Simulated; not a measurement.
## Band-structure calculation of CsHgF$_{3}$ (part 2 of 2)

CsHgF$_{3}$ (P4/mmm, 5 atoms in the cell); DFT, HSE06, plane waves, PAW, no spin polarisation; cutoff 420 eV, 4×4×4 k-mesh, fixed occupations. The structure derives from an entry of the Crystallography Open Database. The geometry comes from this level: r2SCAN (a point of a series of strains). It belongs to a series of runs on one base structure; here: uniaxial_z strain +0.7%.

Geometry of the input (Å; fractional positions):
```
4.5854  0.0000  0.0000
0.0000  4.5854  0.0000
0.0000  0.0000  4.6179
Cs 0.0000  0.0000  0.0000
Hg 0.5000  0.5000  0.5000
F  0.0000  0.5000  0.5000
F  0.5000  0.0000  0.5000
F  0.5000  0.5000  0.0000
```

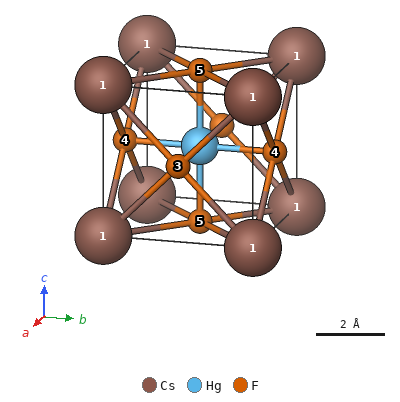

Fig. 1: The structure (ball-and-stick view of the cell of the calculation, seen slightly off an axis; atoms are numbered from 1 in the order of the input). An atom can appear more than once, as a periodic image.

Output, continued
```
--- Forces (eV/Å), atoms counted from 1 ---
  atom   1  Cs    -0.00000000     0.00000000     0.00000000
  atom   2  Hg     0.00000000     0.00000000     0.00000000
  atom   3  F      0.00000000     0.00000000     0.00000000
  atom   4  F      0.00000000     0.00000000     0.00000000
  atom   5  F      0.00000000     0.00000000     0.00000000
  max |Σ_I F_I| component: 1.50e-28 eV/Å
--- Stress (GPa, compression-positive) ---
        0.653003       0.000000       0.000000
        0.000000       0.653003       0.000000
        0.000000       0.000000       0.297707
  P = ⅓ Tr σ = 0.5346 GPa (5.346 kbar)
--- Band table (eV; the first three rows and the last of 18) ---
  k-point 0: bands = ["-112.0788", "-59.3932", "-59.3932", "-59.3916", "-18.9987", "-18.7520", "-18.6936", "-15.7306", "-1.8291", "-1.8116", "-1.8116", "-0.5511", "-0.5481", "-0.5481", "-0.1261", "-0.1141", "0.4856", "0.4856", "0.5605", "1.5080", "1.5385", "1.5385", "1.8576", "1.8783", "1.8783", "6.6770", "12.5027", "12.5301", "13.9680", "15.3073"]
  k-point 1: bands = ["-112.0788", "-59.3932", "-59.3932", "-59.3919", "-18.9575", "-18.7511", "-18.6908", "-15.7416", "-1.9208", "-1.7861", "-1.7861", "-1.3953", "-0.5975", "-0.5975", "-0.5490", "-0.1133", "0.4312", "0.4312", "1.3125", "1.4557", "1.5685", "1.5685", "1.9384", "1.9384", "1.9668", "7.7484", "12.8470", "12.8491", "14.3703", "14.8762"]
  k-point 2: bands = ["-112.0788", "-59.3933", "-59.3933", "-59.3921", "-18.9132", "-18.7503", "-18.6906", "-15.7525", "-2.3365", "-1.7699", "-1.7699", "-1.6707", "-0.6038", "-0.6038", "-0.5469", "-0.1125", "0.3457", "0.3457", "1.1511", "1.4045", "1.5342", "1.5342", "2.0625", "2.0625", "2.3346", "9.1627", "12.2684", "13.2348", "14.5946", "14.5946"]
  k-point 17: bands = ["-112.0787", "-59.3940", "-59.3940", "-59.3924", "-18.7504", "-18.7504", "-18.6727", "-15.7276", "-2.4950", "-2.4700", "-2.4700", "-2.4700", "-2.4280", "-1.7590", "-0.6218", "-0.6086", "-0.6086", "1.8768", "1.8982", "1.8982", "2.2482", "2.2686", "2.2686", "4.2222", "4.2700", "11.8591", "12.0882", "12.0948", "12.0948", "16.9698"]
```

File rho_z.tsv
```
# z_ang	rho[e/angstrom^3]
# format = dft-planar-average/11
# lattice	4.585370183	0.000000000	0.000000000
# lattice	0.000000000	4.585370183	0.000000000
# lattice	0.000000000	0.000000000	4.617926311
# sites	5
# site	55	0.000000000	0.000000000	0.000000000
# site	80	2.292685091	2.292685091	2.308963155
# site	9	0.000000000	2.292685091	2.308963155
# site	9	2.292685091	0.000000000	2.308963155
# site	9	2.292685091	2.292685091	0.000000000
0.000000	6.388089e-1
0.144310	5.931100e-1
0.288620	4.865652e-1
0.432931	3.720938e-1
0.577241	2.795821e-1
0.721551	2.094249e-1
0.865861	1.552764e-1
1.010171	1.186568e-1
1.154482	1.041614e-1
1.298792	1.173969e-1
1.443102	1.720077e-1
1.587412	2.970746e-1
1.731722	5.171723e-1
1.876033	8.433397e-1
2.020343	1.236342e0
2.164653	1.568590e0
2.308963	1.698351e0
2.453273	1.568590e0
2.597584	1.236342e0
2.741894	8.433397e-1
2.886204	5.171723e-1
3.030514	2.970746e-1
3.174824	1.720077e-1
3.319135	1.173969e-1
3.463445	1.041614e-1
3.607755	1.186568e-1
3.752065	1.552764e-1
3.896375	2.094249e-1
4.040686	2.795821e-1
4.184996	3.720938e-1
4.329306	4.865652e-1
4.473616	5.931100e-1
```

File v_z.tsv
```
# z_ang	v_es[eV]	v_tot[eV]
# format = dft-planar-average/11
# xc	hse06
# density_cutoff_ev	1680
# datasets	Cs=:simpson_from_first_knot:soft:fock:shift=0	Hg=:simpson_from_first_knot:soft:fock:shift=0	F=:simpson_from_first_knot:soft:fock:shift=0
# lattice	4.585370183	0.000000000	0.000000000
# lattice	0.000000000	4.585370183	0.000000000
# lattice	0.000000000	0.000000000	4.617926311
# sites	5
# site	55	0.000000000	0.000000000	0.000000000
# site	80	2.292685091	2.292685091	2.308963155
# site	9	0.000000000	2.292685091	2.308963155
# site	9	2.292685091	0.000000000	2.308963155
# site	9	2.292685091	2.292685091	0.000000000
0.000000	2.274179e0	-6.414344e0
0.144310	2.473149e0	-6.105835e0
0.288620	3.114864e0	-5.150221e0
0.432931	4.129055e0	-3.640425e0
0.577241	5.409190e0	-1.753772e0
0.721551	6.623473e0	6.101437e-2
0.865861	7.543520e0	1.466873e0
1.010171	8.353032e0	2.481678e0
1.154482	8.827139e0	3.114701e0
1.298792	8.813022e0	2.931297e0
1.443102	8.244972e0	1.829364e0
1.587412	7.120842e0	-1.067327e-2
1.731722	5.006683e0	-2.988058e0
1.876033	2.511403e0	-6.290505e0
2.020343	4.618161e-1	-9.003396e0
2.164653	-8.727990e-1	-1.075198e1
2.308963	-1.294952e0	-1.137425e1
2.453273	-8.727990e-1	-1.075198e1
2.597584	4.618161e-1	-9.003396e0
2.741894	2.511403e0	-6.290505e0
2.886204	5.006683e0	-2.988058e0
3.030514	7.120842e0	-1.067327e-2
3.174824	8.244972e0	1.829364e0
3.319135	8.813022e0	2.931297e0
3.463445	8.827139e0	3.114701e0
3.607755	8.353032e0	2.481678e0
3.752065	7.543520e0	1.466873e0
3.896375	6.623473e0	6.101437e-2
4.040686	5.409190e0	-1.753772e0
4.184996	4.129055e0	-3.640425e0
4.329306	3.114864e0	-5.150221e0
4.473616	2.473149e0	-6.105835e0
```

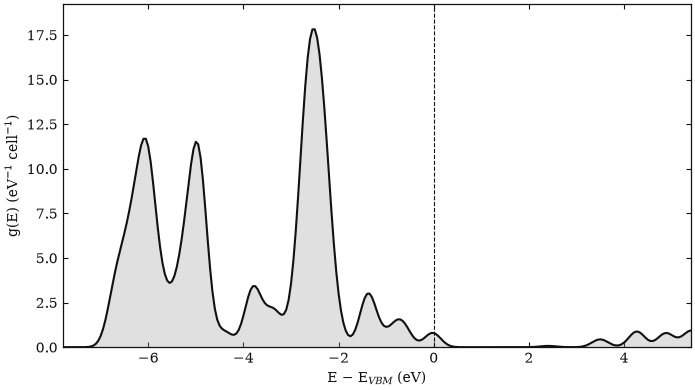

Fig. 2: Density of states (the curve is built from the levels of the k mesh with Gaussians 0.4 eV wide, which also blur the band edges), with energies from the valence-band top. There is a gap of 2.41 eV on the k-point mesh. Small ripples come from the finite k-point mesh.

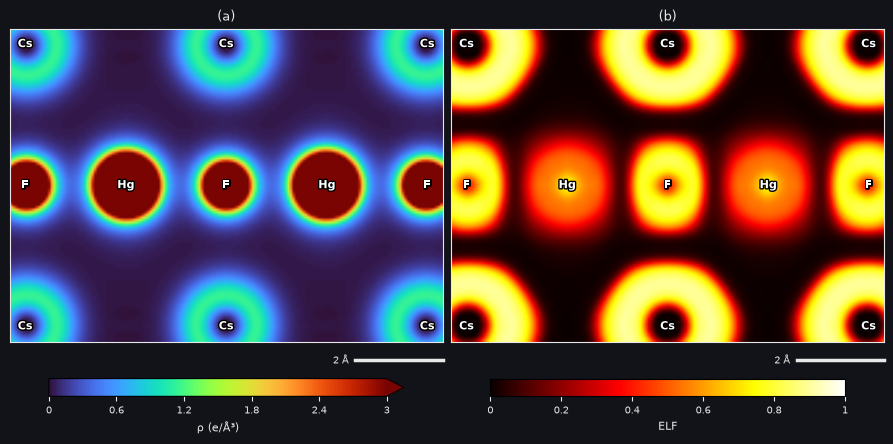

Fig. 3: (a) valence charge density (pseudo); (b) ELF on the (11̄0) plane of the conventional cell. Hg–F (2.31 Å): ρ at the midpoint is about 0.43 e/Å³, with its minimum of 0.39 e/Å³ about 1.3 Å from Hg; the ELF is about 0.10 at the midpoint. Away from the nuclei the density in this plane falls to 0.004 e/Å³ at its lowest. The strong features right at Cs and Hg lie inside the PAW spheres (semicore, d or f shells) and say nothing about bonding. In a PAW calculation such maps are meaningful between the atoms, not at the nuclei.

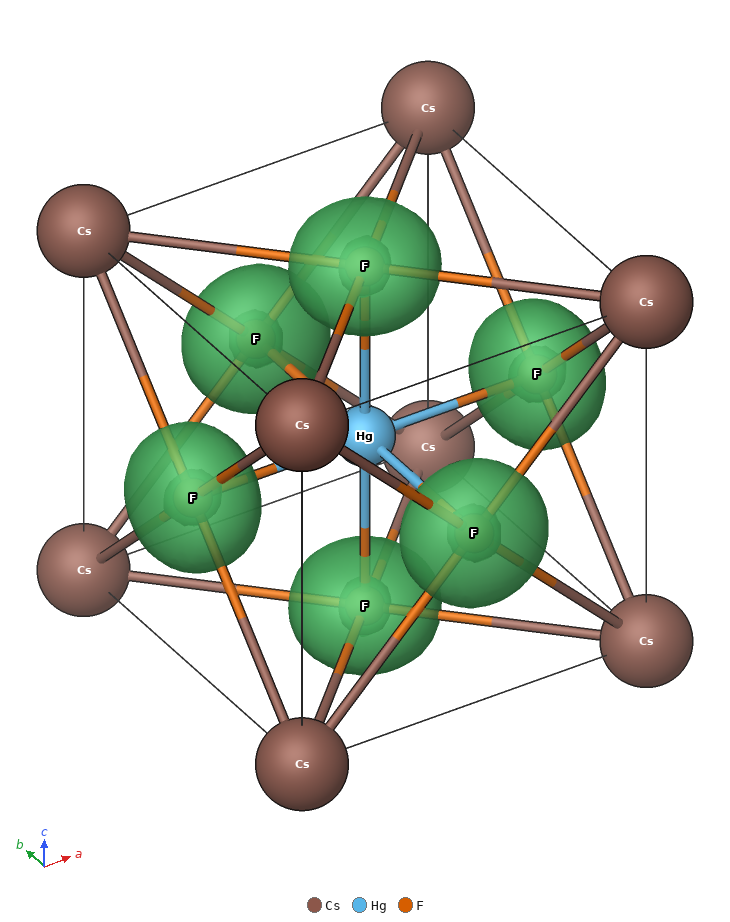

Fig. 4: Isosurface of the electron localisation function at 0.7 (green), seen at an oblique angle. Core shells and regions of very low density are left out. Sticks mark near contacts. The outline is the cell set on symmetry axes. Values along some short contacts: Hg–F (2.29 Å): the ELF is about 0.10 at the midpoint. Cs–F (3.24 Å): the ELF is about 0.10 at the midpoint, as expected for two separate closed shells.

Timing: the HSE06 single point behind this (5 atoms in its input) needed 32 s on 4 threads of Arm Neoverse V2, with a peak memory of 1.9 GiB. Launch command: `dft run input.yaml --threads 4 --pin off --max-ram 4608MiB --backend cpu --events-out ev --progress --plain --runs-dir out`. The host was shared, and the program was a development build.
